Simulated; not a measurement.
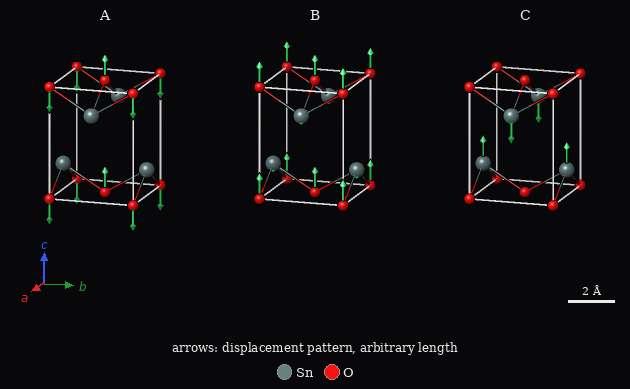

Modes of solid SnO, space group P4/nmm (No. 129), at the zone centre. The green arrows are the displacements of the atoms (eigenvector over the root of the mass), of arbitrary overall length and sign. A ball-and-stick model of the cell of the calculation, seen slightly off an axis.

These are results of DFT PBE, scalar-relativistic, plane waves, PAW, not measurements.

Frequencies are those without the non-analytic (LO–TO) term.

**Which are infrared-active and which Raman-active?**

A is B₁g, Raman-active by symmetry (326 cm⁻¹). B is A₂u, infrared-active by symmetry (370 cm⁻¹). C is A₁g, Raman-active by symmetry (200 cm⁻¹). The crystal has a centre of inversion, so no mode is both.

Limits of the set-up: without a dispersion correction the spacing of layers or molecules that only dispersion holds together is unreliable.

Timing: the PBE phonon run behind this needed 23 min of wall time on one thread of AMD EPYC 7R43 (Zen 3), with a peak memory of 2.1 GiB. The host was shared, and the program was a development build.
